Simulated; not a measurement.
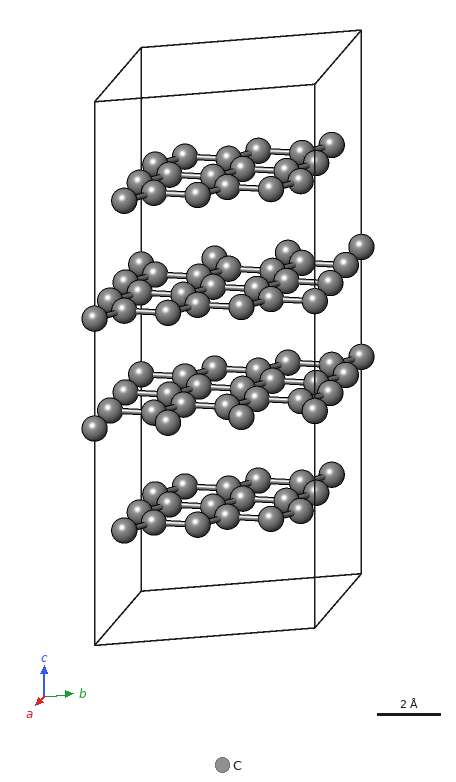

**Figure 1.** The starting structure (ball-and-stick view of the 3 × 3 repeat of the cell, with the vacuum cut short, seen slightly off an axis). Near neighbours in the crystal (not all of them lie inside the picture): C has 3 C at 1.42 Å.

Geometry relaxation, with input and output: C

- system: C (slab, 8 atoms in the cell)
- method: DFT PBEsol, scalar-relativistic, plane waves, PAW, no spin polarisation

The structure derives from an entry of the Crystallography Open Database. It belongs to a series of runs on one base structure; here: (0 0 1) slab, atoms relaxed.

**Output**
```
Engine: dft, x86_64-unknown-linux-gnu
Pseudopotentials: kind: paw
Pseudopotential: C, paw, valence charge 4, recommended cutoff 420 eV (normal), C.paw
Functional definition: PBEsol
  exchange = pbesol_x
  correlation = pbesol_c
Crystal: 8 atoms, lattice volume = 135.067 Å³
Basis set: ecut = 420 eV, 2541 PW (Γ), exchange–correlation on 36×36×360 points (8 copies of the dense FFT grid, shifted against one another)
Bands: 24, of which v1, the nominal top of the filled ones, is band 16 counted from 1 (15 counted from 0)
Symmetry: 6 space group operations
k-points: 27 of 225 (time reversal used)
Non-local potential: C, projectors of the file, l = 0: 2, l = 1: 2, l = 2: 1
PAW form: soft (Blöchl's): semilocal exchange-correlation on the pseudo side does not see the compensation charge
PAW frozen core: C, regenerated for the run's functional, and the local potential with it (the file was generated under x = pbe(κ = 0.804, μ = 0.2195149727645171), c = pbe(β = 0.06672455060314922))
PAW one-centre angular grid: C, 110 points (default); XC on 64 Gauss nodes
Initial density: superposition of atomic densities (neutral atoms: chi_scale 0, normalization atom), corrected by the library's trained network
Initial wavefunctions: pseudopotential atomic-orbital guess
Functional: x = pbesol(κ = 0.804, μ = 0.12345679012345678), c = pbesol(β = 0.046)
SCF iter   1: F=—  HF=-1973.511295 eV  |F-HF|=—  |Δ(HF+E_count)|=         —  Δρ=2.79e-3  dr2=5.83e-3  ethr=1.77e-3  p=0.000 e·Å  D=6.72e-14 V/Å  ΔV_dip=-0.00 eV  dr2_dipole=1.82e-9  V_vac-E_F(+/−)=4.35/4.35 eV  ⟨swp⟩=8.1  Hψ=3797  notcnv=0
efield: sawtooth ramp at fractional position 0.9800 (placed from the atoms, in the widest stretch of the axis that holds none; the zero of the levels goes with the place), width 0.0400; the density the first Hamiltonian is built on has a dipole p = 0.000 e·Å; the dipole correction subtracts the counter field D = 6.72e-14 V/Å, which shifts the + side's vacuum level by -0.00 eV against the − side's; the planar-averaged density in the ramp window peaks in size at 5.6e-5 e/Å³
preconditioner: auto → LDOS  [metal: Δε(μ)=0.000 eV  Ē_g=15.170 eV  σ=0.050 eV  W_gap=0.00  n_scr=16 (ndim 8)  ℏωp=18.1 eV  f_vac=0.446  D(μ)=0.40/eV (n_scr^D=6)  β→1.0]
SCF iter   2: F=—  HF=-1973.515622 eV  |F-HF|=—  |Δ(HF+E_count)|=   4.33e-3  Δρ=8.49e-4  dr2=3.03e-3  ethr=1.82e-5  p=0.000 e·Å  D=6.42e-5 V/Å  ΔV_dip=-0.00 eV  dr2_dipole=3.68e-8  V_vac-E_F(+/−)=4.30/4.31 eV  ⟨swp⟩=2.8  Hψ=1459  notcnv=0  defer=79
SCF iter   3: F=—  HF=-1973.515961 eV  |F-HF|=—  |Δ(HF+E_count)|=   3.39e-4  Δρ=6.51e-4  dr2=5.18e-3  ethr=9.47e-6  p=-0.000 e·Å  D=-7.00e-6 V/Å  ΔV_dip=0.00 eV  dr2_dipole=7.72e-9  V_vac-E_F(+/−)=4.32/4.32 eV  ⟨swp⟩=2.5  Hψ=1109  notcnv=0  defer=78
SCF iter   4: F=—  HF=-1973.514981 eV  |F-HF|=—  |Δ(HF+E_count)|=   9.80e-4  Δρ=3.01e-4  dr2=6.91e-4  ethr=9.47e-6  p=-0.000 e·Å  D=-1.33e-5 V/Å  ΔV_dip=0.00 eV  dr2_dipole=1.10e-8  V_vac-E_F(+/−)=4.32/4.32 eV  ⟨swp⟩=2.0  Hψ=754  notcnv=0  defer=78
SCF iter   5: F=—  HF=-1973.514838 eV  |F-HF|=—  |Δ(HF+E_count)|=   1.43e-4  Δρ=7.87e-5  dr2=3.97e-5  ethr=2.16e-6  p=-0.000 e·Å  D=-2.34e-6 V/Å  ΔV_dip=0.00 eV  dr2_dipole=1.38e-9  V_vac-E_F(+/−)=4.32/4.32 eV  ⟨swp⟩=2.1  Hψ=815  notcnv=0  defer=77
iter 6 did not close the SCF: its close was put off until two iterations running show no level that it waits for move by more than its bar (scf_convergence_deferred on its scf_iter line)
SCF iter   6: F=-1973.514834 eV  HF=-1973.514833 eV  |F-HF|=2.28e-7  |Δ(HF+E_count)|=   4.87e-6  Δρ=2.25e-5  dr2=7.40e-7  ethr=3.12e-8  p=0.000 e·Å  D=3.64e-7 V/Å  ΔV_dip=-0.00 eV  dr2_dipole=1.06e-10  V_vac-E_F(+/−)=4.32/4.32 eV  ⟨swp⟩=17.3  Hψ=6358  notcnv=0
iter 7 did not close the SCF: its close was put off until two iterations running show no level that it waits for move by more than its bar (scf_convergence_deferred on its scf_iter line)
SCF iter   7: F=-1973.514834 eV  HF=-1973.514834 eV  |F-HF|=1.01e-7  |Δ(HF+E_count)|=   5.05e-7  Δρ=5.71e-6  dr2=3.32e-8  ethr=2.31e-9  p=0.000 e·Å  D=1.01e-7 V/Å  ΔV_dip=-0.00 eV  dr2_dipole=1.56e-11  V_vac-E_F(+/−)=4.32/4.32 eV  ⟨swp⟩=11.4  Hψ=5034  notcnv=0
iter 8 did not close the SCF: its close was put off until two iterations running show no level that it waits for move by more than its bar (scf_convergence_deferred on its scf_iter line)
SCF iter   8: F=-1973.514834 eV  HF=-1973.514834 eV  |F-HF|=2.41e-8  |Δ(HF+E_count)|=   8.73e-8  Δρ=1.69e-6  dr2=3.55e-9  ethr=1.04e-10  p=-0.000 e·Å  D=-7.50e-8 V/Å  ΔV_dip=0.00 eV  dr2_dipole=2.65e-12  V_vac-E_F(+/−)=4.32/4.32 eV  ⟨swp⟩=8.5  Hψ=4323  notcnv=0
SCF iter   9: F=-1973.514834 eV  HF=-1973.514834 eV  |F-HF|=2.15e-9  |Δ(HF+E_count)|=   2.33e-8  Δρ=7.51e-7  dr2=5.91e-10  ethr=1.11e-11  p=0.000 e·Å  D=5.16e-8 V/Å  ΔV_dip=-0.00 eV  dr2_dipole=1.69e-13  V_vac-E_F(+/−)=4.32/4.32 eV  ⟨swp⟩=8.4  Hψ=4108  notcnv=0
SCF 1 converged in 9 iterations: F = -1973.514834 eV  dr2 = 5.91e-10
  greatest PAW one-centre occupation: 0.672 electrons in one spin orbital (limit 2), on the C atom at site 6 (counted from 0), in its partial waves of l = 0
relax step   1: F+E_penalty+E_count = -1973.51483390 eV  Δ(F+E_penalty+E_count) = +0.000e0 eV  max|allowed force component| = 4.034e-3 eV/Å  Δτ_max = 0.0000 Å  (9 SCF iters, dr2 threshold 1.00e-5 eV, accepted)
Initial density: handed on by an earlier stage of this run
Initial wavefunctions: those handed on with the density
iter 1 solved again at ethr=2.09e-12 eV; its pass at ethr=3.10e-3 eV (dr2=6.68e-10 eV) is discarded
SCF iter   1: F=—  HF=-1973.514838 eV  |F-HF|=—  |Δ(HF+E_count)|=         —  Δρ=8.64e-7  dr2=6.68e-10  ethr=2.09e-12  p=0.000 e·Å  D=5.16e-8 V/Å  ΔV_dip=-0.00 eV  dr2_dipole=1.69e-13  V_vac-E_F(+/−)=4.32/4.32 eV  ⟨swp⟩=2.5  Hψ=2281  notcnv=0
efield: sawtooth ramp at fractional position 0.9800 (handed on by an earlier solve), width 0.0400; the density the first Hamiltonian is built on has a dipole p = 0.000 e·Å; the dipole correction subtracts the counter field D = 5.16e-8 V/Å, which shifts the + side's vacuum level by -0.00 eV against the − side's; the planar-averaged density in the ramp window peaks in size at 1.4e-7 e/Å³
preconditioner: auto → LDOS  [metal: Δε(μ)=0.000 eV  Ē_g=15.189 eV  σ=0.050 eV  W_gap=0.00  n_scr=16 (ndim 8)  ℏωp=18.1 eV  f_vac=0.446  D(μ)=0.40/eV (n_scr^D=6)  β→1.0]
SCF iter   2: F=-1973.514834 eV  HF=-1973.514834 eV  |F-HF|=6.47e-10  |Δ(HF+E_count)|=   4.54e-6  Δρ=1.18e-6  dr2=1.65e-9  ethr=2.09e-12  p=-0.000 e·Å  D=-9.37e-8 V/Å  ΔV_dip=0.00 eV  dr2_dipole=1.93e-14  V_vac-E_F(+/−)=4.32/4.32 eV  ⟨swp⟩=10.1  Hψ=4204  notcnv=0
SCF 2 converged in 2 iterations: F = -1973.514834 eV  dr2 = 1.65e-9
  greatest PAW one-centre occupation: 0.672 electrons in one spin orbital (limit 2), on the C atom at site 1 (counted from 0), in its partial waves of l = 0
relax step   2: F+E_penalty+E_count = -1973.51483390 eV  Δ(F+E_penalty+E_count) = +5.459e-10 eV  max|allowed force component| = 4.037e-3 eV/Å  Δτ_max = 0.0000 Å  (2 SCF iters, accepted)
```

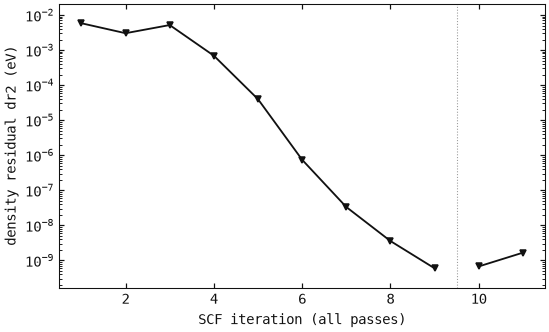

**Figure 2.** Convergence of the self-consistent field: density residual dr2 against the SCF iteration. The dotted lines part the SCF passes of the relaxation: geometry steps, rejected trials and re-solves on a re-selected basis. The passes take 9 and 2 iterations.

```
WARN: The output density's exchange-correlation potential varies sharply where the density is thin. Do not read a vacuum level from v_tot or v_xc, or from such a field of the output density. On a cell that repeats whose density bears no net charge and no dipole along the vacuum's axis use v_es (v_loc + v_h of the components); under efield.dipole_correction with no amplitude use v_es + v_field, which holds any external_charges[].barrier, or the levels of the report's work_function block, which leave it out; under a non-zero efield.amplitude the vacuum is tilted and has no level; on a cell that repeats and bears such a dipole with no correction it is tilted too, and efield.dipole_correction with no amplitude gives each side of its ramp a level where efield: is served; in a cell that repeats whose density bears a net charge (total_charge, or a fill off its count) it is curved and has none; of a slab under crystal.periodic whose density bears no net charge use v_es, which has a level on each side, short of where the two are joined; of another it falls or rises all the way out and has none; of a slab beside external_charges read slab_vacuum_level instead, which it has where they leave it neutral. The grid or the basis barely resolves most such structure, and the values can differ between equally converged runs; as a rule a tighter scf.convergence.dr2_threshold does not remove it. Where the density itself ripples (under the LDA too) a higher basis.ecutwfc lessens it. The files hold the spikes' plane waves up to the density's cutoff. Files: v_tot_of_output_density and the like, and their columns of v_z.tsv (output.write_potential); v_xc_of_output_density and the like, and their columns of v_comp_z.tsv (output.write_potential_components). Measured: with its Gaussian average of σ = 0.25 Å subtracted twice, the exchange-correlation potential is over 0.1 eV at 181 of the grid points where the equally averaged density (valence and model cores) is under 1e-3 e/Å³, and 0.209 eV at the most among them, at an averaged density of 5.4e-8 e/Å³. The input density's (outcome.potential() and, of a run that writes arrays, v_tot and v_xc) is over 0.1 eV, so measured, at 43 points of its own thin density, 0.324 eV at the most. See output.write_potential in the manual, Limitations
SCF converged after 2 iterations
Free energy (F): -1973.514834 eV
Harris-Foulkes:  -1973.514834 eV  (|F-HF|=6.47e-10)
Internal energy: -1973.514332 eV  (E = F + TS)
E sigma→0 (E₀):  -1973.514583 eV
Entropy (-TS):   -0.000502 eV (-0.063 meV/atom)
Fermi energy:    1.561405 eV
Dipole field:    D = -0.000000 V/Å  (p = -0.000000 e·Å, saw-weighted, corrected)
Work function:   Φ+ = 4.3188 eV   Φ− = 4.3188 eV
Levels:          The Fermi level and band energies are counted from a zero that moves with the ramp; work functions are not
--- Per-component energies (eV) ---
  E_band       = -242.872670
  E_kinetic    = 726.494130
  E_local      = -17264.647747  (includes V_loc(G=0)·N_el)
  E_nonlocal   = 219.338516
  E_hartree    = 8302.307501
  E_xc         = -380.649497
  E_vxc        = -473.058160  (∫ρ·V_xc dr)
  E_paw        = -763.848012  (= ΣΔE_a)
  E_vpaw       = -55.614357  (= ΣTr[D̂ρ^β])
  E_aug_tail   = 0.000066  (compensation charges beyond the density's cutoff)
  E_efield     = 0.000000  (sawtooth field / dipole correction)
  E_vefield    = 0.000000  (∫n·V_field dr)
  E_ewald      = 7187.321906
  E_core_change = 0.168804  (= ΣΔE_core)
  E_smearing   = -0.000502  (= −TS)
  E_closure    = -0.000000  (closes the sum)
  Σ components = -1973.514834   (vs F -1973.514834, Δ=0.00e0)
--- Forces (eV/Å), atoms counted from 1 ---
  atom   1  C     -0.00000000    -0.00000000     0.00403528
  atom   2  C      0.00000000     0.00000000    -0.00393543
  atom   3  C     -0.00000000    -0.00000000    -0.00206374
  atom   4  C      0.00000000     0.00000000     0.00187437
  atom   5  C     -0.00000000    -0.00000000    -0.00187258
  atom   6  C      0.00000000     0.00000000     0.00206572
  atom   7  C     -0.00000000    -0.00000000     0.00393393
  atom   8  C      0.00000000     0.00000000    -0.00403684
  max |Σ_I F_I| component: 6.98e-7 eV/Å
--- Band table (eV; the first three rows and the last of 27) ---
  k-point 0: bands = ["-18.0491", "-18.0079", "-17.9536", "-17.9070", "-6.6835", "-6.3636", "-5.9385", "-5.5648", "-1.4346", "-1.4346", "-1.4339", "-1.4339", "-1.4297", "-1.4297", "-1.4264", "-1.4264", "5.0077", "5.2320", "5.8361", "6.6204", "6.9750", "8.3101", "8.7847", "9.9164"]
  k-point 1: bands = ["-17.9430", "-17.9021", "-17.8483", "-17.8021", "-6.5545", "-6.2360", "-5.8127", "-5.4407", "-1.8623", "-1.8606", "-1.8551", "-1.8498", "-1.6619", "-1.6607", "-1.6557", "-1.6510", "5.1471", "5.3736", "5.9745", "6.7617", "7.1100", "8.4452", "8.9110", "9.9560"]
  k-point 2: bands = ["-17.6257", "-17.5857", "-17.5330", "-17.4877", "-6.1692", "-5.8548", "-5.4371", "-5.0708", "-2.9986", "-2.9944", "-2.9857", "-2.9772", "-2.2369", "-2.2343", "-2.2278", "-2.2215", "5.5648", "5.7979", "6.3899", "7.1859", "7.5141", "8.8487", "9.2815", "9.9566"]
  k-point 26: bands = ["-11.0169", "-11.0169", "-11.0141", "-10.9920", "-10.9920", "-10.9644", "-10.9644", "-10.9619", "-9.1011", "-9.1009", "-9.0961", "-9.0960", "1.3371", "1.3395", "1.3395", "1.5614", "1.5614", "1.7831", "1.7866", "1.7866", "11.8759", "11.8759", "11.9309", "12.0124"]
--- Relaxed structure (2 steps of the walk, 2 accepted, 0 SCFs on fresh bases) ---
  F+E_penalty+E_count = -1973.51483390 eV   max|allowed force component| = 4.037e-3 eV/Å
  atoms:
    - { symbol: C, position: [0.6666666666666667, 0.33333333333333337, 0.29075527690000014] }
    - { symbol: C, position: [0.33333333333333337, 0.6666666666666667, 0.29077792820000004] }
    - { symbol: C, position: [0.33333333333333337, 0.6666666666666667, 0.4302442085000001] }
    - { symbol: C, position: [0.0, 0.0, 0.4302668598000002] }
    - { symbol: C, position: [0.0, 0.0, 0.5697331402000001] }
    - { symbol: C, position: [0.6666666666666667, 0.33333333333333337, 0.5697557915000001] }
    - { symbol: C, position: [0.6666666666666667, 0.33333333333333337, 0.7092220718000002] }
    - { symbol: C, position: [0.33333333333333337, 0.6666666666666667, 0.7092447231000001] }
```

**Trajectory as extended XYZ (Å, eV, eV/Å), 2 frames, from step=1 to step=2**
```
8
Lattice="2.4589 0.0000 0.0000 -1.2295 2.1295 0.0000 0.0000 0.0000 25.7949" Properties=species:S:1:pos:R:3:forces:R:3 step=1 energy=-1973.51483
C     1.2295    0.7098    7.5000    0.0000   0.0000   0.0040
C     0.0000    1.4197    7.5006    0.0000   0.0000  -0.0039
C     0.0000    1.4197   11.0981    0.0000   0.0000  -0.0021
C     0.0000    0.0000   11.0987    0.0000   0.0000   0.0019
C     0.0000    0.0000   14.6962    0.0000   0.0000  -0.0019
C     1.2295    0.7098   14.6968    0.0000   0.0000   0.0021
C     1.2295    0.7098   18.2943    0.0000   0.0000   0.0039
C     0.0000    1.4197   18.2949    0.0000   0.0000  -0.0040
8
Lattice="2.4589 0.0000 0.0000 -1.2295 2.1295 0.0000 0.0000 0.0000 25.7949" Properties=species:S:1:pos:R:3:forces:R:3 step=2 energy=-1973.51483
C     1.2295    0.7098    7.5000    0.0000   0.0000   0.0040
C     0.0000    1.4197    7.5006    0.0000   0.0000  -0.0039
C     0.0000    1.4197   11.0981    0.0000   0.0000  -0.0021
C     0.0000    0.0000   11.0987    0.0000   0.0000   0.0019
C     0.0000    0.0000   14.6962    0.0000   0.0000  -0.0019
C     1.2295    0.7098   14.6968    0.0000   0.0000   0.0021
C     1.2295    0.7098   18.2943    0.0000   0.0000   0.0039
C     0.0000    1.4197   18.2949    0.0000   0.0000  -0.0040
```

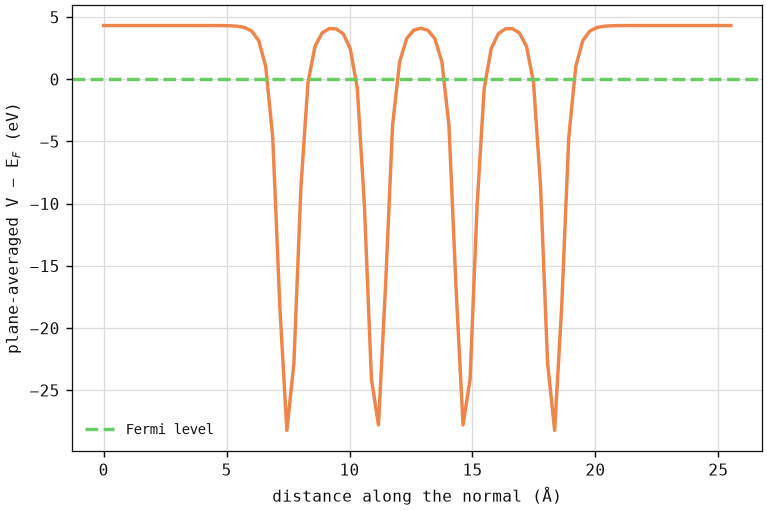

**Figure 3.** Plane average of the electrostatic potential energy of an electron across the cell, from the Fermi level. The vacuum level lies 4.32 eV above the Fermi level.

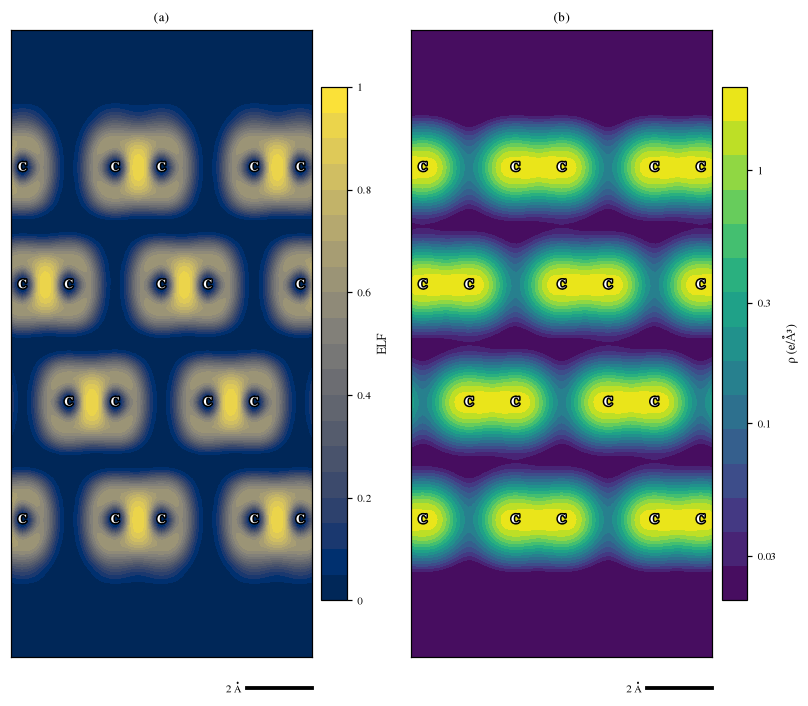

**Figure 4.** (a) electron localisation function; (b) valence charge density (pseudo) on the (110) plane of the calculation cell, a cut from vacuum to vacuum. The section cuts through C sites. C–C (1.42 Å): ρ is about 2 e/Å³ halfway; the ELF peaks at about 0.95 between the atoms (a covalent bond). The density dies away to nearly zero in the vacuum. The plotted fields are those of the smooth pseudo-waves, so they aren't physical inside the PAW spheres.

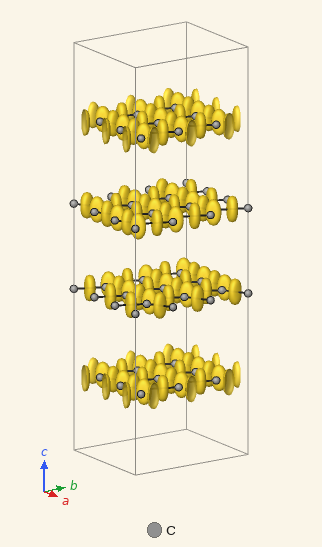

**Figure 5.** Isosurface of the electron localisation function at 0.85 (yellow), seen slightly off an axis. Only the valence region is drawn (cores and ρ < 0.01 e/Å³ removed). Sticks mark near contacts. Counts are for one cell; the picture repeats the cell along the surface.

The run was set up as follows.

**Input**
```yaml
crystal:
  lattice:
    - [2.4589102515, 0.0, 0.0]
    - [-1.2294551258, 2.1294787434, 0.0]
    - [0.0, 0.0, 25.7948886739]
  atoms:
    - { symbol: C, position: [0.6666666667, 0.3333333333, 0.2907552769] }
    - { symbol: C, position: [0.3333333333, 0.6666666667, 0.2907779282] }
    - { symbol: C, position: [0.3333333333, 0.6666666667, 0.4302442085] }
    - { symbol: C, position: [0.0, 0.0, 0.4302668598] }
    - { symbol: C, position: [0.0, 0.0, 0.5697331402] }
    - { symbol: C, position: [0.6666666667, 0.3333333333, 0.5697557915] }
    - { symbol: C, position: [0.6666666667, 0.3333333333, 0.7092220718] }
    - { symbol: C, position: [0.3333333333, 0.6666666667, 0.7092447231] }
basis:
  ecutwfc: 420
kpoints:
  mp_grid: { grid: [15, 15, 1] }
hamiltonian:
  xc: pbesol
scf:
  occupations: { method: gaussian, width: 0.05 }
output:
  forces: true
  eigenvalues: true
  write_density: true
  write_potential: true
  elf: true
  volumetric_format: npy
relax:
  adjacent_minimum: "off"
  f_tol: 0.02
  max_steps: 60
efield:
  axis: 3
  dipole_correction: true
  ramp_width: 0.04
```

Command:
```bash
dft run input.yaml --threads 1 --pin off --max-ram 2560MiB --backend cpu --events-out ev --progress --plain --runs-dir out
```

**Key numbers**

```json
{"quantity": "outcome", "value": "converged"}
{"quantity": "electrons treated", "value": "32"}
{"quantity": "free energy", "value": "−1973.5148 eV"}
{"quantity": "work function, top face", "value": "4.32 eV"}
{"quantity": "work function, bottom face", "value": "4.32 eV"}
{"quantity": "Fermi energy", "value": "1.561 eV"}
{"quantity": "gap on the k-point mesh", "value": "none (metallic)"}
{"quantity": "final volume", "value": "135.07 Å³"}
{"quantity": "work function (upper face)", "value": "4.32 eV"}
{"quantity": "largest force (length of the vector) at the end", "value": "0.004 eV/Å"}
{"quantity": "hardware", "value": "1 thread of Intel Xeon @ 2.50GHz (Skylake/Cascade Lake), 32 GiB of memory available, shared host"}
{"quantity": "wall time", "value": "25 s"}
{"quantity": "peak memory", "value": "0.43 GiB"}
```

**Remarks**

The program warns: the exchange-correlation potential is rough where the density is thin.
